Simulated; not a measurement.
CsBr

Input

```
crystal:
  lattice:
    - [4.32562222, 0.0, 0.0]
    - [0.0, 4.32562222, 0.0]
    - [0.0, 0.0, 4.32562222]
  atoms:
    - { symbol: Cs, position: [0.0, 0.0, 0.0] }
    - { symbol: Br, position: [0.5, 0.5, 0.5] }
hamiltonian:
  xc: r2scan
  pseudopotentials: { kind: paw }
kpoints:
  mp_grid: { grid: [6, 6, 6] }
scf:
  occupations: { method: fermi_dirac, width: 0.05 }
output:
  forces: true
  stress: true
  eigenvalues: true
  write_density: true
  write_potential: true
  elf: true
  volumetric_format: npy
```

Command:

```sh
dft run input.yaml --threads 2 --pin off --max-ram 5632MiB --backend cpu --events-out ev --progress --plain --runs-dir out
```

Below, planes, directions and counts refer to the conventional cell (a = 4.33 Å, b = 4.33 Å, c = 4.33 Å, α = 90.00°, β = 90.00°, γ = 90.00°).

Space group Pm-3m; a structure from a database of computed crystals, not necessarily the ambient phase.

Level of theory: Kohn-Sham DFT of a periodic cell, r2SCAN, built-in PAW.

Question: What can the converged valence pseudo-density and electron localisation function tell about the bonding?

Answer: Cs–Br (3.75 Å): the density is about 0.06 e/Å³ at the midpoint; the ELF is about 0.05 at the midpoint; a largely ionic contact.

Question: Does the calculation make it a metal, or give it a gap?

Answer: It is gapped, with a Kohn–Sham gap of 5.2 eV on the k-point mesh, an upper bound to the gap of this method.

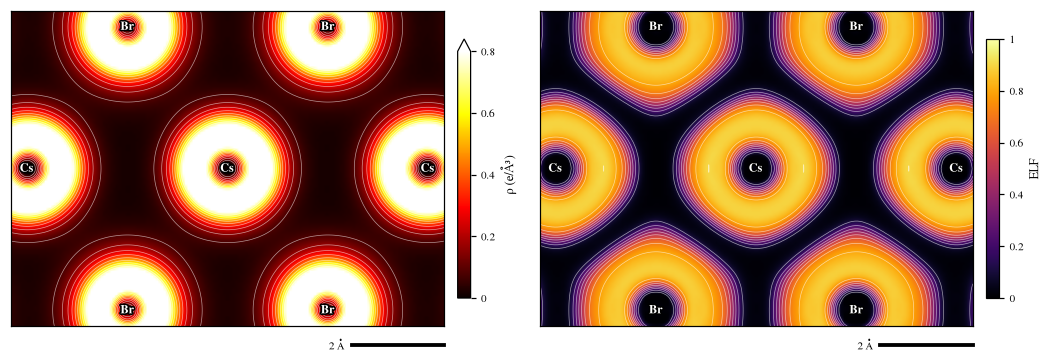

Computed valence pseudo-density and electron localisation function on the (101̄) plane of the conventional cell, in this order. 

The density is the valence pseudo-density of a PAW calculation; it isn't the true density close to the nuclei.

Time and hardware: the r2SCAN single point behind this (2 atoms in its input) took 9.6 s on 2 threads of Intel Xeon at 2.5 GHz (Skylake/Cascade Lake), with a peak memory of 0.49 GiB. The host was shared, and the program was a development build.
